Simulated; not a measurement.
# BiS2: band-structure calculation

The run: band-structure calculation of BiS2 (C2/m, 12 atoms in the cell). Method and program: DFT PBEsol, scalar-relativistic, plane waves, PAW, no spin polarisation.

The structure derives from a Materials Project entry.

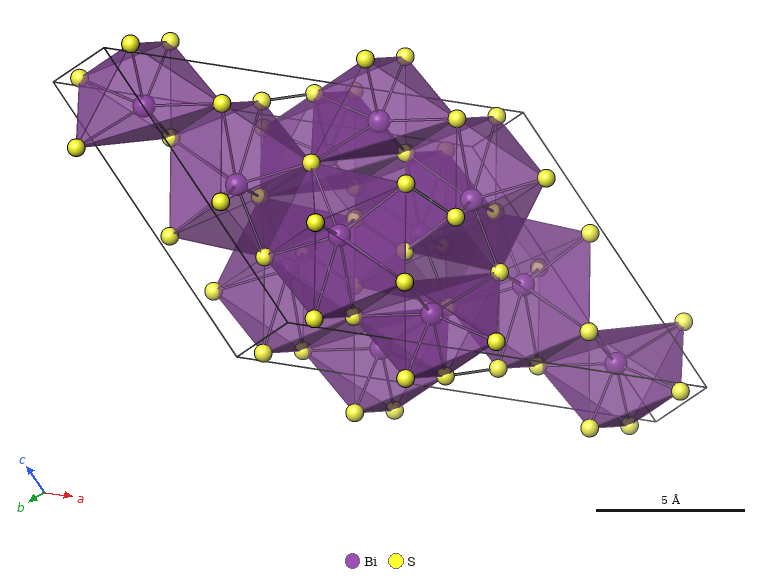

Figure 1. The structure as given in the input (polyhedral view of the cell 2 times as large as that of the calculation, set on its symmetry axes, seen at an oblique angle; polyhedra are completed across the faces of the cell). An atom can appear more than once, as a periodic image.

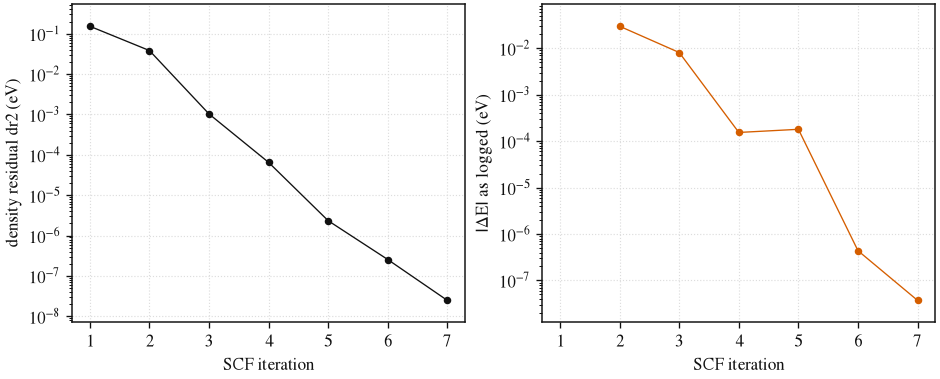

Figure 2. Convergence of the self-consistent field: density residual dr2 and size of the energy change against the SCF iteration. The residual falls at every step.

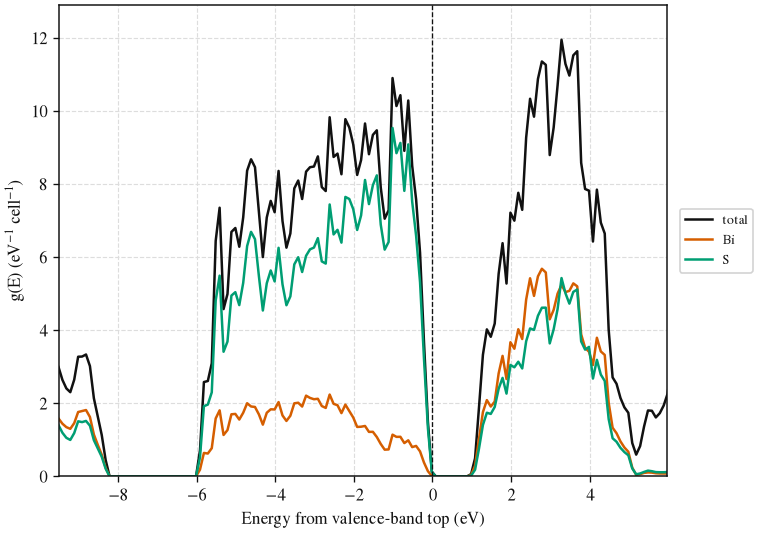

Figure 3. Density of states (projected on Löwdin-orthogonalised atomic shells), with energies from the valence-band top. There is a gap of 0.97 eV on the k-point mesh.

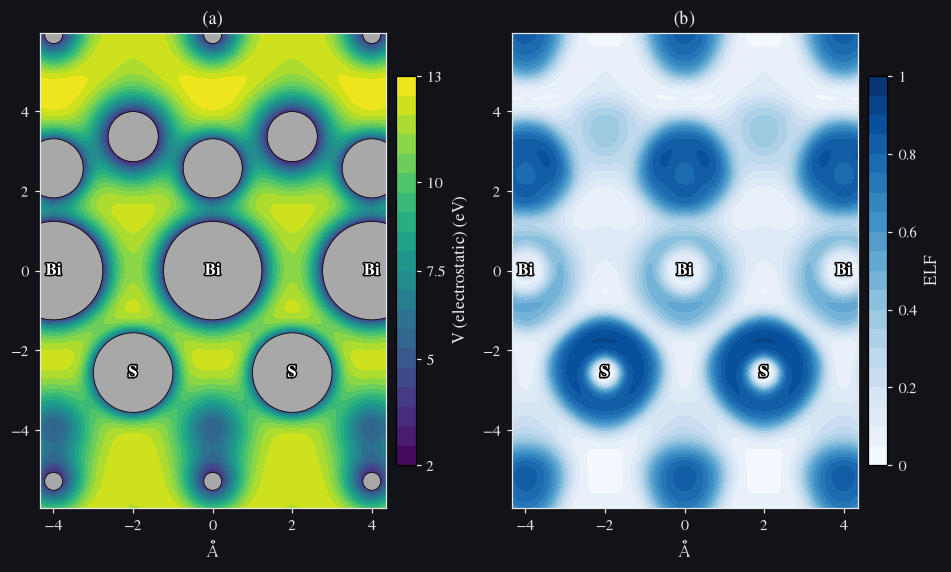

Figure 4. (a) electrostatic potential energy of an electron; (b) electron localisation function on the (100) plane of the conventional cell. Grey discs, where drawn, cover atomic cores. Atoms in the plane: Bi and S. The strong features right at Bi lie inside the PAW spheres (semicore, d or f shells) and say nothing about bonding. Outside the cores the potential energy rises away from the atoms and is highest about 1.7 Å from the nearest atoms; outside the discs it spans about 10 eV, and its zero is arbitrary. The plotted fields are those of the smooth pseudo-waves, so they aren't physical inside the PAW spheres.

The input and output of the run follow.

Input file
```yaml
crystal:
  lattice:
    - [7.878450245, -1.9965712457, 0.034098489]
    - [7.878450245, 1.9965712457, 0.034098489]
    - [-6.9420619399, 0.0, 8.8047083546]
  atoms:
    - { symbol: Bi, position: [0.7072331335, 0.7072331335, 0.6130218308] }
    - { symbol: Bi, position: [0.6010695017, 0.6010695017, 0.8744218848] }
    - { symbol: Bi, position: [0.3989304983, 0.3989304983, 0.1255781152] }
    - { symbol: Bi, position: [0.2927668665, 0.2927668665, 0.3869781692] }
    - { symbol: S, position: [0.6535058669, 0.6535058669, 0.337529168] }
    - { symbol: S, position: [0.2145003993, 0.2145003993, 0.8475970476] }
    - { symbol: S, position: [0.0769199359, 0.0769199359, 0.0320342846] }
    - { symbol: S, position: [0.7854996007, 0.7854996007, 0.1524029524] }
    - { symbol: S, position: [0.9635266446, 0.9635266446, 0.5520897753] }
    - { symbol: S, position: [0.9230800641, 0.9230800641, 0.9679657154] }
    - { symbol: S, position: [0.3464941331, 0.3464941331, 0.662470832] }
    - { symbol: S, position: [0.0364733554, 0.0364733554, 0.4479102247] }
basis:
  ecutwfc: 420
kpoints:
  mp_grid: { grid: [8, 8, 4] }
  band_path:
    path:
      - [[0.0, 0.0, 0.0], [-0.27585989, 0.27585989, 0.0]]
      - [[-0.72414011, -0.27585989, 0.0], [-0.5, -0.5, 0.0], [0.0, 0.0, 0.0], [-0.5, -0.5, 0.5], [-0.74651742, -0.25348258, 0.5]]
      - [[-0.25348258, 0.25348258, 0.5], [0.0, 0.0, 0.5], [0.0, 0.0, 0.0]]
      - [[-0.5, 0.0, 0.5], [0.0, 0.0, 0.0], [-0.5, 0.0, 0.0]]
    npoints: 10
hamiltonian:
  xc: pbesol
scf:
  occupations: { method: gaussian, width: 0.02 }
  n_extra_bands: 30
output:
  forces: true
  stress: true
  eigenvalues: true
  populations: true
  dos: { projected: true, de: 0.02, nscf_kmesh: { grid: [12, 12, 6] } }
  bader: false
  write_density: true
  write_potential: true
  elf: true
  volumetric_format: npy
```

Launched with:
```bash
dft run input.yaml --threads 8 --pin off --max-ram 22528MiB --backend cpu --events-out ev --progress --plain --runs-dir out
```

Output
```
basis.fft_grid_basis auto: the FFT boxes are laid along the combinations [[1, -1, 0], [0, 1, 0], [1, 0, 1]] of the cell's own vectors, 3.993, 8.128 and 9.110 Å long. The dense box has 27×60×64 points. Along the cell's own vectors, as sized, it would have 60×60×75, 2.60 times as many. Of the 4 symmetry operations that the crystal satisfies within crystal.symmetry.tolerance (time reversal apart; of a slab, those that keep its plane) the dense box along the cell's own vectors carries 4, and the one as laid loses 2 of those. basis.fft_grid_basis: typed keeps the cell's own vectors: state it where this run's energies or levels are differenced outside the engine with another run's, or held beside a run that keeps those vectors. Those combinations have planes normal to reciprocal vector 3, as the cell's own vectors have. Each planar average written beside output.write_density, output.write_potential has a row for each plane of the box: 64. The volumetric files lie along those combinations, not along the cell's own vectors: a cube or XSF file states them, and fields.json those of NumPy files.
scf.n_extra_bands = 30 over 54 filled bands (N_el = 108.0): the run solves 84 bands
Engine: dft, x86_64-unknown-linux-gnu
Pseudopotentials: kind: paw
Pseudopotential: Bi, paw, valence charge 15, recommended cutoff 420 eV (normal), Bi.paw
Pseudopotential: S, paw, valence charge 6, recommended cutoff 420 eV (normal), S.paw
Functional definition: PBEsol
  exchange = pbesol_x
  correlation = pbesol_c
Crystal: 12 atoms, lattice volume = 277.939 Å³
Basis set: ecut = 420 eV, 5441 PW (Γ), FFT grids on a1−a2, a2, a1+a3, exchange–correlation on 54×120×128 points (8 copies of the dense FFT grid, shifted against one another)
Bands: 84, of which v1, the nominal top of the filled ones, is band 54 counted from 1 (53 counted from 0)
Symmetry: 4 space group operations
Space group: C2/m (ITA 12), of the structure as read, at distance tolerance 6.5e-5 Å
k-points: 78 of 256
Non-local potential: Bi, projectors of the file, l = 0: 2, l = 1: 2, l = 2: 2, l = 3: 2
Non-local potential: S, projectors of the file, l = 0: 2, l = 1: 2, l = 2: 2
PAW form: soft (Blöchl's): semilocal exchange-correlation on the pseudo side does not see the compensation charge
PAW frozen core: Bi, regenerated for the run's functional, and the local potential with it (the file was generated under x = pbe(κ = 0.804, μ = 0.2195149727645171), c = pbe(β = 0.06672455060314922))
PAW frozen core: S, regenerated for the run's functional, and the local potential with it (the file was generated under x = pbe(κ = 0.804, μ = 0.2195149727645171), c = pbe(β = 0.06672455060314922))
PAW one-centre angular grid: Bi, 590 points (default); XC on 64 Gauss nodes
PAW one-centre angular grid: S, 110 points (default); XC on 64 Gauss nodes
Initial density: superposition of atomic densities (neutral atoms: chi_scale 0, normalization atom), corrected by the library's trained network
Initial wavefunctions: pseudopotential atomic-orbital guess
Functional: x = pbesol(κ = 0.804, μ = 0.12345679012345678), c = pbesol(β = 0.046)
SCF iter   1: F=—  HF=-56051.027887 eV  |F-HF|=—  |Δ(HF+E_count)|=         —  Δρ=5.41e-3  dr2=1.53e-1  ethr=1.77e-3  ⟨swp⟩=6.0  Hψ=28768  notcnv=0  defer=1173
preconditioner: auto → Resta (q_TF=auto, 2.331 Å⁻¹)  ε∞=2.7  [insulator: Δε(μ)=0.876 eV  Ē_g=17.971 eV  σ=0.020 eV  W_gap=1.00  n_scr=60 (ndim 8)  ℏωp=23.1 eV  f_vac=0.001  D(μ)=0.00/eV (n_scr^D=0)  ε∞_Penn≈2.7]
SCF iter   2: F=—  HF=-56050.998070 eV  |F-HF|=—  |Δ(HF+E_count)|=   2.98e-2  Δρ=2.78e-3  dr2=3.83e-2  ethr=1.42e-4  ⟨swp⟩=1.8  Hψ=7723  notcnv=0  defer=1621
SCF iter   3: F=—  HF=-56050.989969 eV  |F-HF|=—  |Δ(HF+E_count)|=   8.10e-3  Δρ=5.08e-4  dr2=1.03e-3  ethr=3.55e-5  ⟨swp⟩=2.0  Hψ=6942  notcnv=0  defer=1839
SCF iter   4: F=—  HF=-56050.989814 eV  |F-HF|=—  |Δ(HF+E_count)|=   1.54e-4  Δρ=1.51e-4  dr2=6.51e-5  ethr=9.54e-7  ⟨swp⟩=2.0  Hψ=8897  notcnv=0  defer=1839
SCF iter   5: F=—  HF=-56050.989994 eV  |F-HF|=—  |Δ(HF+E_count)|=   1.80e-4  Δρ=3.13e-5  dr2=2.34e-6  ethr=6.03e-8  ⟨swp⟩=2.1  Hψ=8060  notcnv=0  defer=1839
SCF iter   6: F=—  HF=-56050.989995 eV  |F-HF|=—  |Δ(HF+E_count)|=   4.37e-7  Δρ=6.97e-6  dr2=2.56e-7  ethr=2.17e-9  ⟨swp⟩=2.0  Hψ=8968  notcnv=0  defer=1839
SCF iter   7: F=-56050.989995 eV  HF=-56050.989995 eV  |F-HF|=4.10e-9  |Δ(HF+E_count)|=   3.72e-8  Δρ=2.11e-6  dr2=2.49e-8  ethr=9.26e-11  ⟨swp⟩=19.2  Hψ=57292  notcnv=0
SCF 1 converged in 7 iterations: F = -56050.989995 eV  dr2 = 2.49e-8
  greatest PAW one-centre occupation: 0.990 electrons in one spin orbital (limit 2), on the Bi atom at site 2 (counted from 0), in its partial waves of l = 2
NSCF: frozen V_eff on 94 k-points
NSCF: frozen V_eff on 242 k-points
SCF converged after 7 iterations
Free energy (F): -56050.989995 eV
Harris-Foulkes:  -56050.989995 eV  (|F-HF|=4.10e-9)
Internal energy: -56050.989995 eV  (E = F + TS)
E sigma→0 (E₀):  -56050.989995 eV
Fermi energy:    8.901391 eV
--- Per-component energies (eV) ---
  E_band       = -412.554475
  E_kinetic    = 2055.674058
  E_local      = -7168.591768  (includes V_loc(G=0)·N_el)
  E_nonlocal   = 2489.044684
  E_hartree    = 2338.633581
  E_xc         = -1371.360365
  E_vxc        = -1276.518908  (∫ρ·V_xc dr)
  E_paw        = -46710.525211  (= ΣΔE_a)
  E_vpaw       = -1189.433738  (= ΣTr[D̂ρ^β])
  E_aug_tail   = -0.001833  (compensation charges beyond the density's cutoff)
  E_ewald      = -7684.717744
  E_core_change = 0.854603  (= ΣΔE_core)
  E_smearing   = -0.000000  (= −TS)
  E_closure    = 0.000000  (closes the sum)
  Σ components = -56050.989995   (vs F -56050.989995, Δ=0.00e0)
--- Forces (eV/Å), atoms counted from 1 ---
  atom   1  Bi    -0.00080462    -0.00000000    -0.00086498
  atom   2  Bi     0.00106837    -0.00000000    -0.00244663
  atom   3  Bi    -0.00106837     0.00000000     0.00244663
  atom   4  Bi     0.00080462     0.00000000     0.00086498
  atom   5  S     -0.00205148    -0.00000000     0.00031623
  atom   6  S     -0.00008258     0.00000000    -0.00347509
  atom   7  S      0.00261191    -0.00000000     0.00328334
  atom   8  S      0.00008258    -0.00000000     0.00347509
  atom   9  S      0.00066716     0.00000000     0.00317146
  atom  10  S     -0.00261191     0.00000000    -0.00328334
  atom  11  S      0.00205148     0.00000000    -0.00031623
  atom  12  S     -0.00066716    -0.00000000    -0.00317146
  max |Σ_I F_I| component: 4.34e-19 eV/Å
--- Stress (GPa, compression-positive) ---
        0.002935      -0.000000       0.007816
       -0.000000       0.001776      -0.000000
        0.007817      -0.000000      -0.006139
  P = ⅓ Tr σ = -0.0005 GPa (-0.005 kbar)
--- Band table (eV; the first three rows and the last of 78) ---
  k-point 0: bands = ["-14.5055", "-14.4998", "-14.4809", "-14.4803", "-14.4794", "-14.4723", "-14.4578", "-14.4573", "-14.4572", "-14.4509", "-14.4472", "-14.4431", "-14.4357", "-14.4306", "-14.4286", "-14.4259", "-14.4196", "-14.4083", "-14.4083", "-14.3959", "-6.9202", "-6.4385", "-5.1498", "-5.0638", "-4.1745", "-3.9992", "-3.4332", "-3.2307", "-1.2064", "-0.9955", "-0.5667", "0.1178", "2.8420", "3.6791", "3.9418", "3.9445", "4.7060", "4.9644", "5.1096", "5.2021", "5.4071", "5.4503", "5.7369", "6.0733", "6.1978", "6.5843", "6.7645", "7.0459", "7.3906", "7.4801", "7.5094", "7.9451", "8.2003", "8.3401", "9.6149", "9.6991", "10.1797", "10.4913", "10.7383", "10.9899", "11.0434", "11.3022", "11.4493", "11.7074", "11.7310", "11.7442", "12.0973", "13.4062", "13.8973", "14.2604", "14.5944", "14.8099", "15.3519", "16.2451", "16.2954", "16.3566", "16.5835", "16.7526", "16.8366", "16.8731", "17.1493", "17.7330", "17.8276", "17.9907"]
  k-point 1: bands = ["-14.5054", "-14.4998", "-14.4809", "-14.4803", "-14.4792", "-14.4727", "-14.4578", "-14.4573", "-14.4567", "-14.4513", "-14.4472", "-14.4430", "-14.4358", "-14.4306", "-14.4284", "-14.4258", "-14.4195", "-14.4085", "-14.4083", "-14.3959", "-6.8752", "-6.4932", "-5.1851", "-5.1151", "-4.0234", "-3.9035", "-3.4634", "-3.3608", "-1.1396", "-0.8134", "-0.7053", "-0.0115", "2.8291", "3.2944", "3.8131", "4.3027", "4.7129", "4.8788", "4.9928", "5.3583", "5.5575", "5.8245", "5.8799", "6.1246", "6.4473", "6.6327", "6.7212", "6.9471", "7.0125", "7.2903", "7.6378", "7.9186", "7.9660", "8.1739", "9.5605", "10.0601", "10.3070", "10.5403", "10.5612", "10.8427", "10.9039", "11.3397", "11.5772", "11.7589", "11.8102", "11.8590", "12.0508", "13.0532", "13.9351", "14.2056", "14.5641", "14.9665", "15.4893", "15.8779", "16.3132", "16.4261", "16.6277", "16.8292", "16.8642", "16.9156", "17.2832", "17.6583", "17.8041", "17.9198"]
  k-point 2: bands = ["-14.5054", "-14.4998", "-14.4809", "-14.4803", "-14.4790", "-14.4732", "-14.4579", "-14.4573", "-14.4563", "-14.4517", "-14.4472", "-14.4430", "-14.4359", "-14.4306", "-14.4283", "-14.4258", "-14.4193", "-14.4086", "-14.4082", "-14.3959", "-6.8104", "-6.5689", "-5.1993", "-5.1715", "-3.8921", "-3.6805", "-3.5662", "-3.5326", "-1.0014", "-0.9308", "-0.4785", "-0.2848", "2.8122", "3.1320", "3.8115", "3.9881", "4.8363", "4.9093", "5.5116", "5.5167", "5.6370", "5.7127", "5.9461", "6.3496", "6.6379", "6.7390", "6.7455", "6.7740", "6.8698", "7.3446", "7.3518", "7.3936", "7.9906", "8.1437", "9.7184", "9.9902", "10.3388", "10.6704", "10.6838", "10.6939", "11.0299", "11.0834", "11.6651", "11.7248", "11.9126", "11.9520", "12.1490", "12.6866", "13.8598", "14.3436", "14.5036", "14.6896", "15.8303", "16.0781", "16.1940", "16.5072", "16.6897", "16.8916", "16.9033", "16.9190", "17.2045", "17.3069", "17.7501", "17.8262"]
  k-point 77: bands = ["-14.5055", "-14.4997", "-14.4811", "-14.4801", "-14.4796", "-14.4715", "-14.4587", "-14.4578", "-14.4565", "-14.4517", "-14.4472", "-14.4426", "-14.4362", "-14.4308", "-14.4278", "-14.4256", "-14.4196", "-14.4083", "-14.4082", "-14.3959", "-6.6967", "-6.4630", "-5.5820", "-5.5411", "-3.8085", "-3.7517", "-2.5564", "-2.5252", "-2.1338", "-2.1288", "-0.1665", "-0.0838", "3.5292", "3.9007", "4.1772", "4.2227", "4.4024", "4.5598", "4.5873", "4.7426", "5.7557", "5.8724", "6.2025", "6.2080", "6.3446", "6.7421", "6.8448", "6.9066", "7.0543", "7.2340", "7.2687", "7.3839", "7.8830", "7.9546", "9.8001", "10.0685", "10.2634", "10.5095", "11.0616", "11.1274", "11.2747", "11.4481", "11.7521", "11.7708", "11.8796", "12.0887", "12.2783", "12.3851", "13.7556", "13.8888", "14.9180", "15.4165", "15.7735", "15.9048", "15.9090", "16.0446", "16.4516", "16.4907", "16.8096", "17.2368", "17.3118", "17.3898", "17.6525", "17.7981"]
--- Löwdin populations: 12 sites ---
  site symbol       q [e]
     0     Bi     14.2169
     1     Bi     14.2349
     2     Bi     14.2349
     3     Bi     14.2169
     4      S      6.4228
     5      S      6.4441
     6      S      6.1444
     7      S      6.4441
     8      S      6.2225
     9      S      6.1444
    10      S      6.4228
    11      S      6.2225
  spilling = 0.005822 (of n_electrons = 108.000000)
```

File populations.tsv
```
# site	symbol	l	j	q
# orbitals = lowdin
# n_electrons = 108.000000
# spilling = 0.005822
0	Bi	0_6S	-	1.953457
0	Bi	1_6P	-	2.265067
0	Bi	2_5D	-	9.998380
1	Bi	0_6S	-	1.953435
1	Bi	1_6P	-	2.283249
1	Bi	2_5D	-	9.998246
2	Bi	0_6S	-	1.953435
2	Bi	1_6P	-	2.283249
2	Bi	2_5D	-	9.998246
3	Bi	0_6S	-	1.953457
3	Bi	1_6P	-	2.265067
3	Bi	2_5D	-	9.998380
4	S	0_3S	-	1.836522
4	S	1_3P	-	4.586264
5	S	0_3S	-	1.842034
5	S	1_3P	-	4.602019
6	S	0_3S	-	1.815854
6	S	1_3P	-	4.328568
7	S	0_3S	-	1.842034
7	S	1_3P	-	4.602019
8	S	0_3S	-	1.830659
8	S	1_3P	-	4.391853
9	S	0_3S	-	1.815854
9	S	1_3P	-	4.328568
10	S	0_3S	-	1.836522
10	S	1_3P	-	4.586264
11	S	0_3S	-	1.830659
11	S	1_3P	-	4.391853
```

Results in brief

| quantity | value |
| --- | --- |
| outcome | converged |
| space group (tolerance 0.01 Å) | C2/m (12) |
| electrons treated | 108 |
| free energy | −56050.9900 eV |
| Fermi energy | 8.901 eV |
| gap on the k-point mesh | 0.97 eV |
| gap on the band path | 1.04 eV |
| pressure | 0.00 GPa |
| largest force (length of the vector) | 0.004 eV/Å |
| hardware | 8 threads of Oxide Virtual Turin-like (Zen 5), 32 GiB of memory available, shared host |
| wall time | 49 s (CPU time 6.1 min) |
| peak memory | 3.5 GiB |

Remarks

Spin–orbit coupling is left out, which matters for Bi.
